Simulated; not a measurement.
System: Ta$_{2}$N.

The calculation's input:

```
crystal:
  lattice:
    - [2.632048781, -4.5588422167, 0.0]
    - [0.0, 0.0, -4.9126024461]
    - [7.896146343, 4.5588422167, 0.0]
  atoms:
    - { symbol: Ta, position: [0.666597948, 0.2472077179, 0.333402052] }
    - { symbol: Ta, position: [0.166597948, 0.2472077179, 0.833402052] }
    - { symbol: Ta, position: [0.666804104, 0.2472077179, 0.0] }
    - { symbol: Ta, position: [0.166804104, 0.2472077179, 0.5] }
    - { symbol: Ta, position: [0.166597948, 0.2472077179, 0.166597948] }
    - { symbol: Ta, position: [0.666597948, 0.2472077179, 0.666597948] }
    - { symbol: Ta, position: [0.833402052, 0.7527922821, 0.166597948] }
    - { symbol: Ta, position: [0.333402052, 0.7527922821, 0.666597948] }
    - { symbol: Ta, position: [0.333195896, 0.7527922821, 0.0] }
    - { symbol: Ta, position: [0.833195896, 0.7527922821, 0.5] }
    - { symbol: Ta, position: [0.333402052, 0.7527922821, 0.333402052] }
    - { symbol: Ta, position: [0.833402052, 0.7527922821, 0.833402052] }
    - { symbol: "N", position: [0.0, 0.5, 0.3333333333] }
    - { symbol: "N", position: [0.5, 0.5, 0.8333333333] }
    - { symbol: "N", position: [0.5, 0.5, 0.1666666667] }
    - { symbol: "N", position: [0.0, 0.5, 0.6666666667] }
    - { symbol: "N", position: [0.5, 0.0, 0.5] }
    - { symbol: "N", position: [0.0, 0.0, 0.0] }
basis:
  ecutwfc: 420
kpoints:
  mp_grid: { grid: [8, 8, 5] }
hamiltonian:
  xc: pbesol
scf:
  occupations: { method: gaussian, width: 0.15 }
output:
  forces: true
  stress: true
  eigenvalues: true
  write_density: true
  write_potential: true
  elf: true
  volumetric_format: npy
```

Command:

```sh
dft run input.yaml --threads 2 --pin off --max-ram 5120MiB --backend cpu --events-out ev --progress --plain --runs-dir out
```

Space group P-31m; a cell that goes back to a database of computed crystals (as listed there, or changed since), not necessarily the ambient phase.

Computed with an electronic-structure code, DFT PBEsol, scalar-relativistic, plane waves, PAW.

> Predict the valence pseudo-density and electron localisation function between the atoms.

Ta–N (2.13 Å): ρ at the midpoint is about 0.65 e/Å³; the ELF peaks at about 0.80 in the valence shell of N, 0.6 Å from its nucleus, and drops to about 0.20 between the two atoms: no shared electron pair shows on this line.
Ta–Ta (3.00 Å): ρ at the midpoint is about 0.29 e/Å³; the ELF is about 0.40 at the midpoint.
Ta–Ta (3.04 Å): ρ is about 0.24 e/Å³ halfway; the ELF is about 0.15 at the midpoint (no localised pair shows between them).

> Does the calculation make it a metal, or give it a gap?

It has no gap at the Fermi level in this calculation; for some compounds with open d or f shells that is a failure of the functional, or of the magnetic order tried, and not a property.

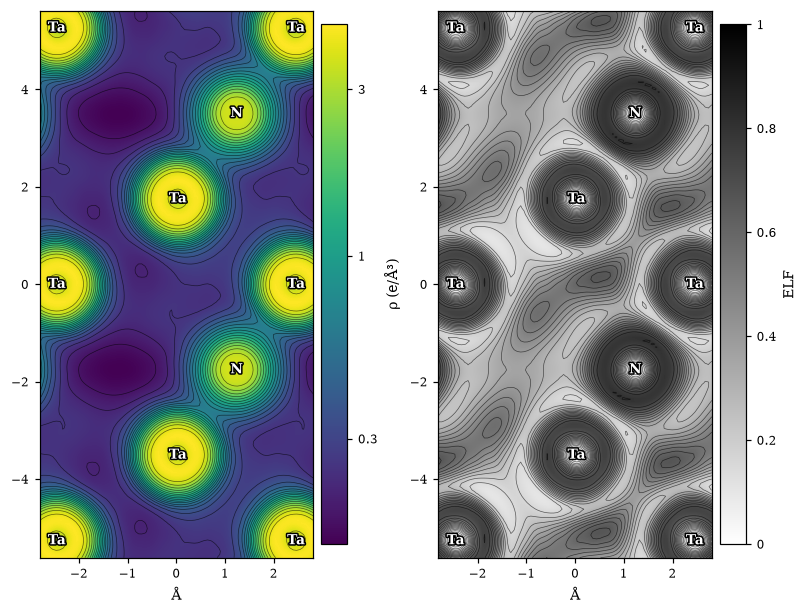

Computed valence pseudo-density and electron localisation function on the (101̄) plane of the calculation cell, in this order. 

Core electrons are frozen (PAW), and the valence fields are smoothed inside the atomic spheres.

The PBEsol single point behind this (18 atoms in its input) took 91 s (wall time) on 2 threads of Intel Xeon Platinum 8375C (Ice Lake), with a peak memory of 1.9 GiB. The host was shared, so the time is rough. The program was a development build.
